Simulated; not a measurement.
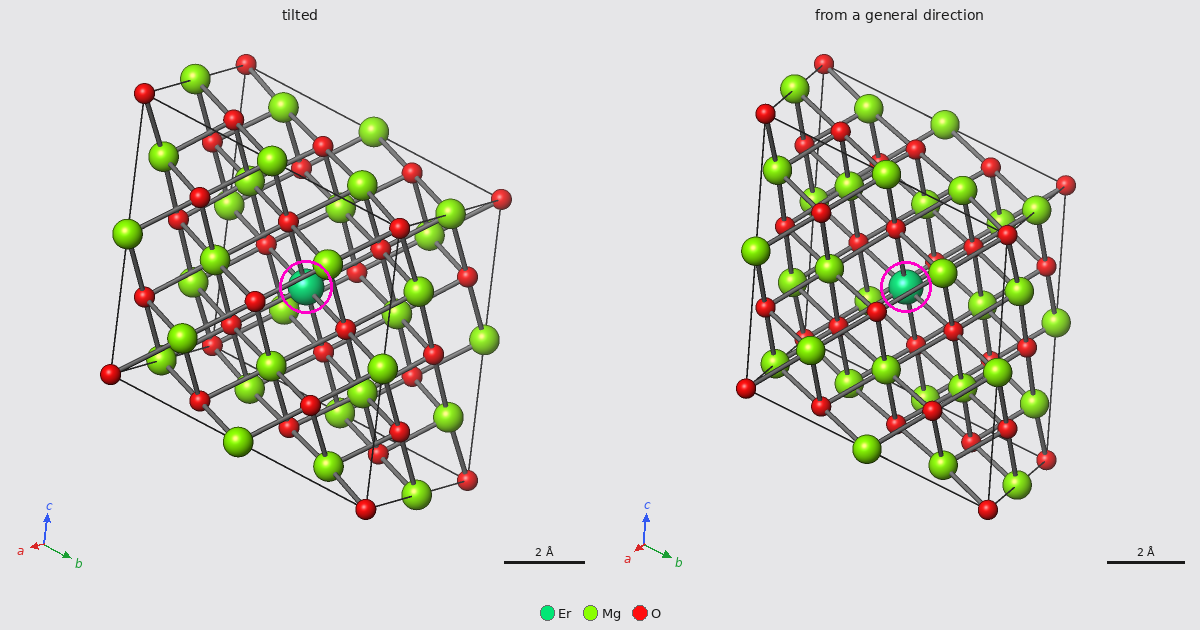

The crystal in a ball-and-stick representation, seen slightly off an axis and from a general direction. One supercell is framed, with atoms on its boundary repeated. The host is MgO, in a cell of 32 sites, and the cell carries a charge of +1. A ring marks the defect's site.

**Spot the defect.**

Erbium on a magnesium site (a substitutional impurity). It is bonded to six O in an octahedral arrangement at about 2.2 Å.

The atoms were relaxed in the host's cell with the program, DFT PBEsol, scalar-relativistic, plane waves, PAW.

The PBEsol relaxation behind this (32 atoms in its input) took 21 s on 8 threads of Arm Neoverse V2, with a peak memory of 1.2 GiB. The machine was shared, so the time is rough. The program was a development build.
